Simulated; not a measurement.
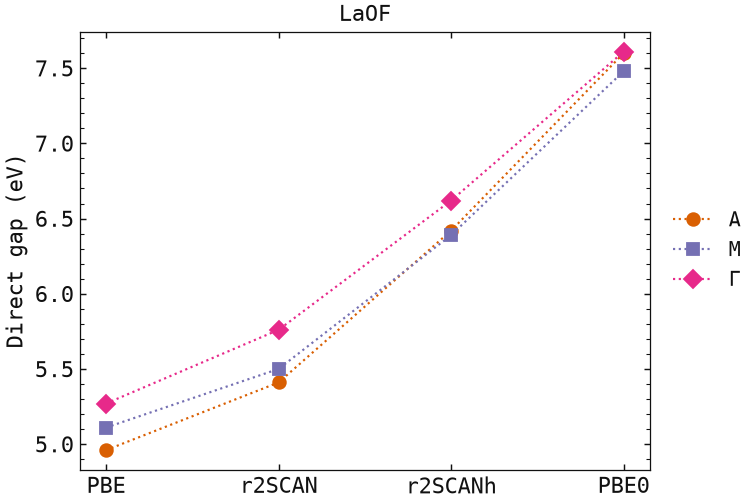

Direct gap at each named k point, by several methods on one cell of LaOF, space group P4/nmm (No. 129), 6 atoms in the cell, relaxed with r2SCAN; a = 4.077 Å, c = 5.825 Å (tetragonal axes). All runs are without spin-orbit coupling and carry no moments. The smallest gap is indirect or lies off these points.

> Does PBE0 open these direct gaps by one amount over PBE?

The shifts are +2.64 eV at A, +2.37 eV at M and +2.34 eV at Γ, and at points that aren't plotted +2.58 eV (Z), +2.72 eV (X) and +3.35 eV (R): over the named points that both runs hold, a spread of 1.01 eV on a mean of 2.67 eV, so one shift doesn't describe them.

> How do the methods rank at A?

From low to high: PBE 4.96, r2SCAN 5.41, r2SCANh 6.42, PBE0 7.60 eV.

```csv
method,program,A (eV),M (eV),Γ (eV)
PBE,unnamed code,4.96,5.11,5.27
r2SCAN,unnamed code,5.41,5.50,5.76
r2SCANh,unnamed code,6.42,6.39,6.62
PBE0,unnamed code,7.60,7.48,7.61
```

Settings. PBE: built-in PAW set, 6×6×4 k mesh, 420 eV cutoff, Fermi-Dirac smearing of 0.02 eV. r2SCAN: built-in PAW set, 6×6×4 k mesh, 500 eV cutoff, fixed occupations. r2SCANh: built-in PAW set, 4×4×4 k mesh, 500 eV cutoff, fixed occupations. PBE0: built-in PAW set, 4×4×4 k mesh, 420 eV cutoff, fixed occupations.

These are four of the 7 methods that were run on this cell. r2SCAN, r2SCANh and PBE0: the PAW data sets were made with another functional. PBE and r2SCAN: semilocal functionals put the empty 4f levels of La too low. LDA, GGA and most meta-GGA functionals understate gaps. Over all k points computed the smallest gap is 4.60 eV in PBE, 5.05 eV in r2SCAN, 6.02 eV in r2SCANh and 7.12 eV in PBE0.

Wall-clock times with 6 atoms in the input: PBE band structure, 4.9 s on 2 threads; r2SCAN single point, 7.5 s on 2 threads; PBE0 single point, 91 s on one NVIDIA H100 GPU, with 2 threads; r2SCANh single point, 1.7 min on one NVIDIA H100 GPU, with 2 threads. They ran on 2 threads of AMD EPYC 7R13 (Zen 3), plus one NVIDIA H100 GPU for 2 of the runs. The times give a sense of scale, and aren't a controlled comparison. The hosts were shared, and the program was a development build.
